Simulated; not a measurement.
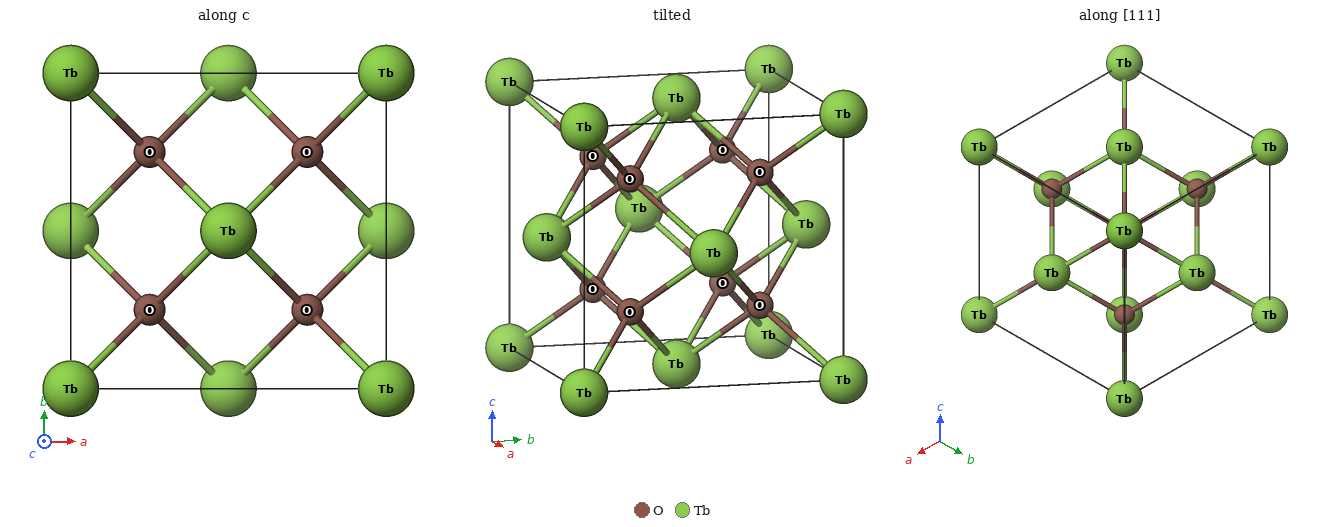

The image is a ball-and-stick drawing of a crystal, viewed along the c axis, slightly off an axis and along [111]. The wireframe shows the conventional unit cell.

Q: Determine the stoichiometry.

A: TbO2. The cell holds 4 Tb, 8 O, counting shared atoms by their share.

Q: To which lattice type does it belong?

A: Face-centred cubic.

Q: Name the space group.

A: Fm-3m (No. 225), with O on 8c and Tb on 4a.

Q: Structure type?

A: Fluorite (CaF₂ type).

Q: Is the bonded network molecular, chain-like, layered or three-dimensional?

A: The bonds build a three-dimensional framework.

About the cell: it is a structure as deposited in the Crystallography Open Database, scaled to 101.1 % of the listed volume, and it is unrelaxed. A calculation with the program used it as input.

Cost: the run behind this (6 atoms in its input) took 5.5 min (wall time) on one thread (processor not recorded). The program was a development build.
